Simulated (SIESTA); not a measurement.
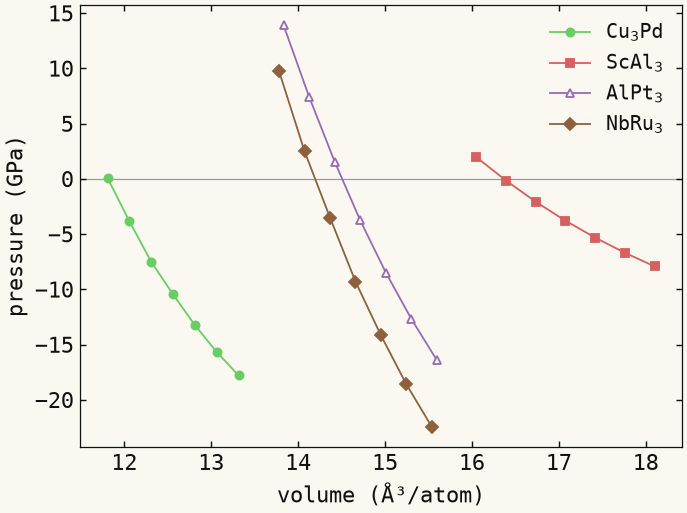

How it was computed, with SIESTA 5.4.2: DFT in numerical atomic orbitals with pseudopotentials, no spin polarisation; energies at scaled volumes of the given cell, shape and fractions fixed, counted from the fit's minimum, third-order Birch-Murnaghan fit. Level: LDA.

k mesh 7×7×7; occupations Fermi–Dirac; smearing width 0.05 eV; potentials PseudoDojo 0.4 standard, converted to PSML, two zetas on semicore shells.

Pressure against volume, with one curve for each compound, for AlPt₃, Cu₃Pd, NbRu₃ and ScAl₃ (all in space group Pm-3m (No. 221)).

The fitted equilibrium volumes, smallest first, are Cu₃Pd 11.816, NbRu₃ 14.193, AlPt₃ 14.503, ScAl₃ 16.364 Å³/atom. The fitted bulk moduli, smallest first, are ScAl₃ 97.7, Cu₃Pd 201.1, AlPt₃ 266.2, NbRu₃ 307.2 GPa. For Cu₃Pd, the pressure falls from 0.08 GPa at volume 11.81 Å³/atom to −17.79 GPa at 13.31 Å³/atom. For ScAl₃, the pressure falls from 1.95 GPa at volume 16.05 Å³/atom to −7.92 GPa at 18.10 Å³/atom, and changes sign near 16.37 Å³/atom. For AlPt₃, the pressure falls from 13.92 GPa at volume 13.83 Å³/atom to −16.43 GPa at 15.60 Å³/atom, and changes sign near 14.51 Å³/atom.

Caveats: the fit and the printed pressures may not fully agree, or the minimum may lie near the end of the range (Cu3Pd); mulliken charges of long orbitals; short basis over semicore shells (Cu3Pd, AlPt3); spin-orbit coupling left out, heavy elements (AlPt3).

Cost: 4 timed runs behind this (LDA equation of state; inputs of 4 atoms) needed 12 to 29 min of wall time each, on one thread of various Arm Neoverse and Intel Xeon processors. The hosts were shared with other jobs.
